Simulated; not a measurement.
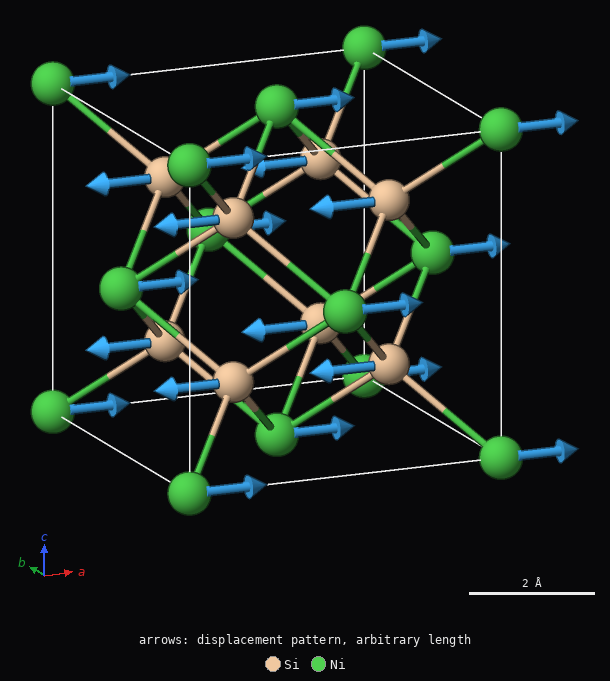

One vibrational mode of a crystal of Si$_{2}$Ni at the zone centre. Displacements are drawn as blue arrows; their common scale and sign are arbitrary. A ball-and-stick model of the conventional cell (4 times the calculation's cell), seen slightly off an axis. Lengths and directions refer to the drawn axes.

Method: DFT PBE, scalar-relativistic, plane waves, PAW.

Input file:
```yaml
crystal:
  lattice:
    - [0.0, 2.7235074906, 2.7235074906]
    - [2.7235074906, 0.0, 2.7235074906]
    - [2.7235074906, 2.7235074906, 0.0]
  atoms:
    - { symbol: Si, position: [0.25, 0.25, 0.25] }
    - { symbol: Si, position: [0.75, 0.75, 0.75] }
    - { symbol: Ni, position: [0.0, 0.0, 0.0] }
basis:
  ecutwfc: 420
kpoints:
  mp_grid: { grid: [14, 14, 14] }
hamiltonian:
  xc: pbe
scf:
  occupations: { method: fermi_dirac, width: 0.15 }
output:
  eigenvalues: true
phonons:
  method: dfpt
  eigenvectors: true
  qmesh: [2, 2, 2]
  temperatures: { t_max: 1000, t_step: 100 }
  qpath:
    path:
      - [[0.0, 0.0, 0.0], [0.5, 0.0, 0.5], [0.625, 0.25, 0.625]]
      - [[0.375, 0.375, 0.75], [0.0, 0.0, 0.0], [0.5, 0.5, 0.5], [0.5, 0.25, 0.75], [0.5, 0.0, 0.5]]
    npoints: 8
```

Command:
```bash
dft run input.yaml --threads 1 --pin off --max-ram 2560MiB --backend cpu --events-out ev --progress --plain --runs-dir out
```

The frequencies depend somewhat on the k-mesh and the smearing.

> Describe the mode and give its frequency.

This is the T₁u mode (triply degenerate; one member of the set is drawn) at 296 cm⁻¹, the lowest optical level, infrared-active by symmetry. The Si sublattice moves against the Ni sublattice, along a; the kinetic energy is shared as Si 51 %, Ni 49 %. In this calculation the crystal has no gap, so free carriers would screen its infrared response.

Time and hardware: the PBE phonon run behind this took 8.5 min of wall time on one thread of Intel Xeon at 2.5 GHz (Skylake/Cascade Lake), with a peak memory of 1.5 GiB. The host was shared, and the program was a development build.
